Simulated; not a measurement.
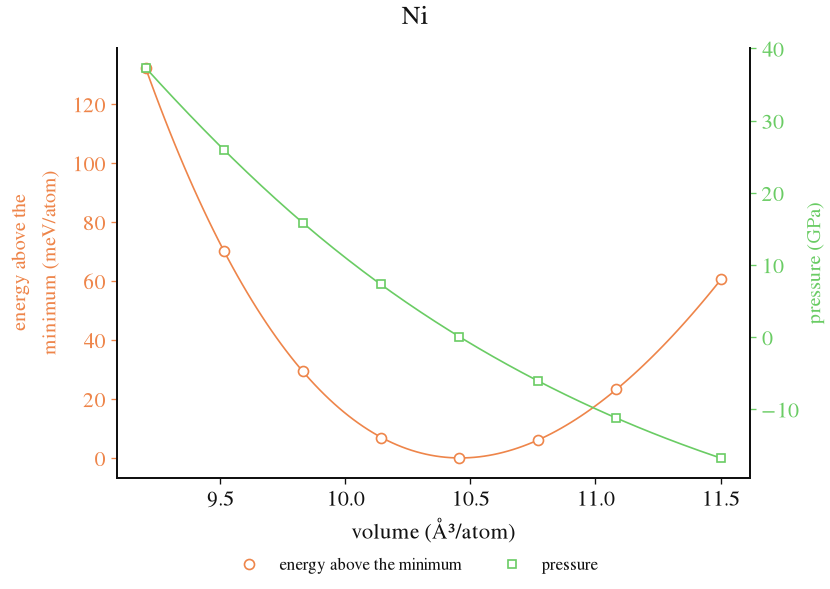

The plot gives the computed energy above the minimum and pressure against volume for Ni, space group Im-3m (No. 229).

Cell as given: a = 2.386 Å, b = 2.386 Å, c = 2.386 Å, α = 109.47°, β = 109.47°, γ = 109.47°; 1 atom.

Method: third-order Birch-Murnaghan fit to density functional energies at scaled volumes of the given relaxed cell, shape and atoms relaxed at each volume (as far as symmetry leaves them free); energies count from the fitted minimum; plane waves with PAW datasets, Γ-centred k mesh. Level: PBEsol, collinear spin.

wave cutoff 420 eV; k mesh 22×22×22; occupations Gaussian; smearing width 0.1 eV.

Tabulate the plotted points.

```tsv
volume (Å³/atom)	energy above the minimum (meV/atom)	pressure (GPa)
9.201	132.2	37.35
9.515	70.3	25.94
9.829	29.4	15.87
10.142	6.9	7.30
10.456	-0.1	0.05
10.770	6.1	-6.07
11.083	23.4	-11.21
11.502	60.5	-16.78
```

Timing: 8 of the runs behind this needed 21 to 93 s of wall time each (median 24 s), on one thread of Intel Xeon Platinum 8488C (Sapphire Rapids) or Intel Xeon at 2.5 GHz (Skylake/Cascade Lake). The hosts were shared with other jobs. The program was a development build.
